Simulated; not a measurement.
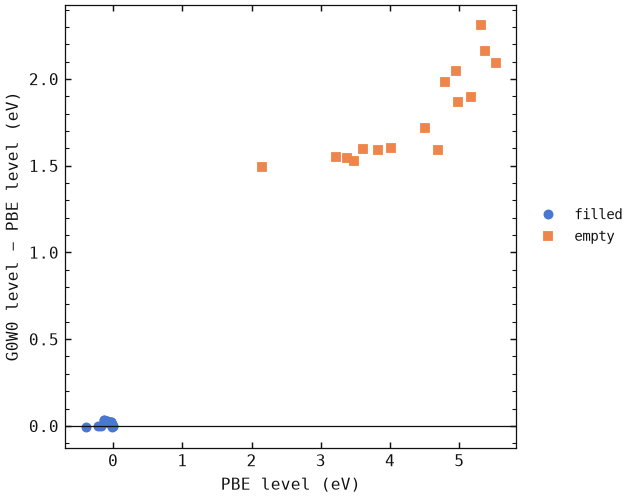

Change of each level from PBE to G0W0 against its PBE energy, both sets counted from their own valence top.

System: antifluorite-type K₂Se, space group Fm-3m (No. 225), 3 atoms in the primitive cell, relaxed with r2SCAN; cubic a = 7.681 Å. Starting point: PBE, built-in PAW set, no spin polarisation, no spin-orbit coupling, 4×4×4 k mesh, 420 eV cutoff, fixed occupations. Many-body step: G0W0 with empty bands 338, screening cutoff 120 eV and frequency treatment contour deformation.

What does G0W0 do to the gap?

Answer. Over the k points that were corrected, the smallest gap goes from 2.15 eV in PBE (X to Γ) to 3.64 eV in G0W0 (X to Γ), a change of +1.49 eV (+70 %).

What are the quasiparticle weights at the band edges?

Answer. The quasiparticle weight (renormalisation factor) lies between 0.74 and 0.82 for the top filled and first empty levels.

Is the correction a rigid shift of the empty levels?

Answer. Counted from the valence top, the lowest empty level moves by +1.49 eV at Γ, +1.55 eV at X and +1.59 eV at W; over the 8 points that were corrected the shifts run from +1.49 to +1.71 eV: a spread of 0.22 eV on a mean of 1.58 eV, so one scissor shift describes this level only roughly.

```
k point  PBE direct gap (eV)  G0W0 direct gap (eV)
      Γ                 2.28                  3.74
      X                 3.37                  4.92
      W                 3.64                  5.23
```

Spin-orbit coupling is left out, which matters for Se. The k mesh is thin for GW. Bands, cutoffs and mesh are finite, so these values aren't at the basis limit.

Time and hardware: the run behind this (3 atoms in its input) needed 3 min of wall time on 2 threads of Arm Neoverse N1. Launch command: `dft run input.yaml --threads 2 --pin off --max-ram 2211MiB --backend cpu --events-out ev --progress --plain --runs-dir out`. The host was shared, so the time is rough. The program was a development build.
